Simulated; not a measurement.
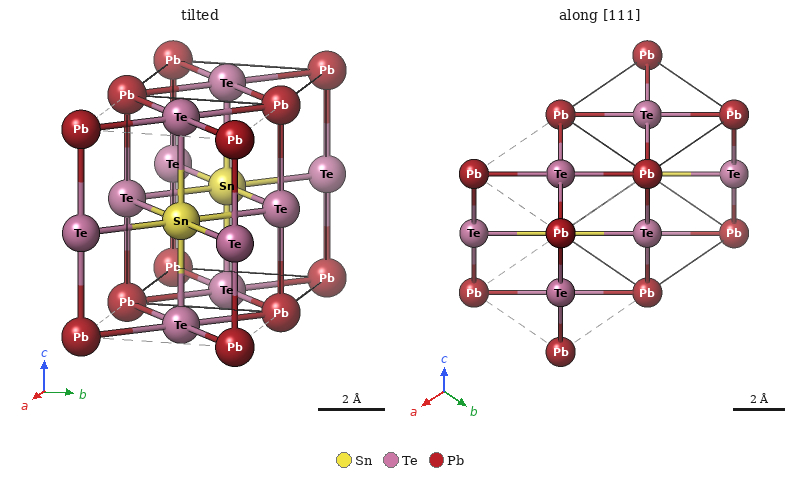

View slightly off an axis and along [111], drawn as a ball-and-stick model. A 2×1×1 array of cells is drawn; the conventional unit cell has the solid edges. Cell: a = 4.869 Å, b = 4.869 Å, c = 6.455 Å, α = 90.00°, β = 90.00°, γ = 90.00°.

What is this?

- The material is SnTe2Pb.
- Space group P4/mmm (No. 123), lattice primitive tetragonal.
- Atoms per cell: 4 (1 Sn, 2 Te, 1 Pb).
- The Sn atoms are each bonded to six Te in a distorted octahedral arrangement at about 3.2 to 3.4 Å. Around each Pb lie six Te in a distorted octahedral arrangement at about 3.2 to 3.4 Å. Te takes two kinds of site: 1b with four Sn and two Pb in a distorted octahedral arrangement (about 3.4 Å to Sn, 3.2 Å to Pb); 1c with four Pb and two Sn in a distorted octahedral arrangement (about 3.4 Å to Pb, 3.2 Å to Sn).
- The bonds build a three-dimensional framework.

The structure comes from a structure listed in the Materials Project. It was relaxed with DFT PBE, scalar-relativistic, plane waves, PAW under a constraint or pressure on the cell, so some stress remains.

Timing: the PBE cell relaxation behind this (4 atoms in its input) took 98 s on one thread of AMD EPYC 7R43 (Zen 3), with a peak memory of 0.63 GiB. Launch command: `dft run input.yaml --threads 1 --pin off --max-ram 2560MiB --backend cpu --events-out ev --progress --plain --runs-dir out`. The host was shared, so the time is rough. The program was a development build.
